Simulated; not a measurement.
Given this structure:

```
Au Ti
1.0
     4.61507    0.00000    0.00000
     0.00000    2.95519    0.00000
     0.00000    0.00000    4.94751
Au Ti
2 2
Direct
  0.25000 0.50000 0.32411
  0.75000 0.50000 0.67589
  0.25000 0.00000 0.82019
  0.75000 0.00000 0.17981
```

Interpret the file: composition, symmetry and coordination.

The compound is TiAu. Space group Pmma (No. 51), lattice primitive orthorhombic. Content of the cell: 2 Ti, 2 Au (Z = 2). About every Au there are eight Ti and four Au in an anticuboctahedral arrangement (2.83 to 2.90 Å to Ti, 2.89 to 2.96 Å to Au). About every Ti there are eight Au and four Ti in an anticuboctahedral arrangement (2.83 to 2.90 Å to Au, 2.91 to 2.96 Å to Ti). The bonds build a three-dimensional framework.

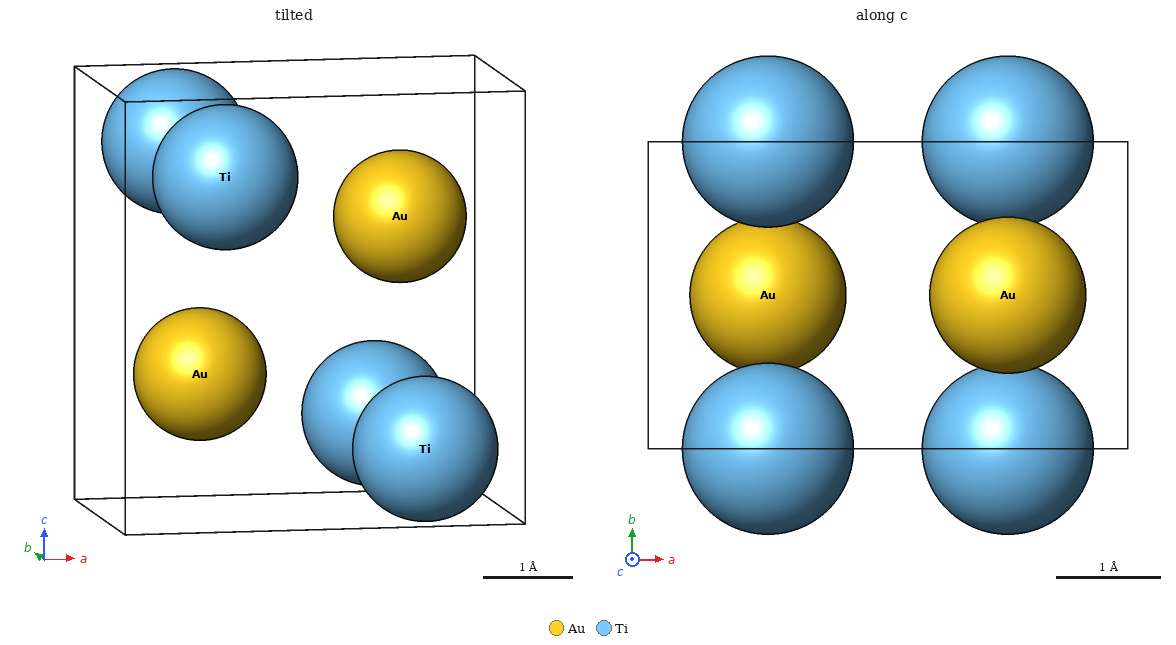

A spheres-only rendering, viewed slightly off an axis and along the c axis. The frame is the conventional unit cell; atoms at its boundary are shown with their periodic copies. Colours: titanium blue, gold yellow.

The cell started as a structure based on an entry of the Materials Project. Earlier steps of the study may have refined or changed the cell and positions. A calculation with the program used it as input.

Run time: the PBE single point behind this (4 atoms in its input) took 1.3 s on 4 threads of Arm Neoverse V1, with a peak memory of 0.41 GiB. Launch command: `dft run input.yaml --threads 4 --pin off --max-ram 10240MiB --backend cpu --events-out ev --progress --plain --runs-dir out`. The host was shared, and the program was a development build.
